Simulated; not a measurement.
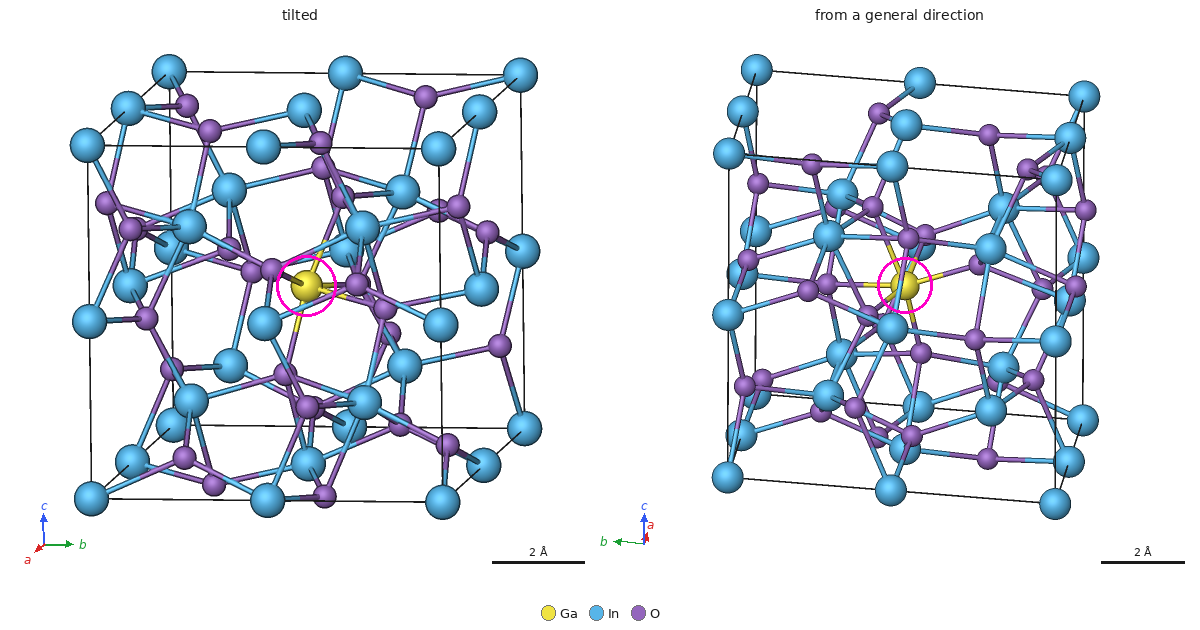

View slightly off an axis and from a general direction, drawn as a ball-and-stick model. The supercell is outlined; an atom on or near a face, edge or corner is repeated at each equivalent position. The host is In$_{2}$O$_{3}$, in a cell of 40 sites, and the cell is neutral. A ring marks the defect's site.

Q: What imperfection does the supercell contain?

A: Gallium on an indium site (a substitutional impurity). It is bonded to six O in a distorted octahedral arrangement at about 2.0 to 2.1 Å.

The atoms were relaxed in the host's cell with the program, DFT PBEsol, scalar-relativistic, plane waves, PAW.

Time and hardware: the PBEsol relaxation behind this (40 atoms in its input) took 39 s (wall time) on 8 threads of Arm Neoverse V2, with a peak memory of 1.4 GiB. The machine was shared, and the program was a development build.
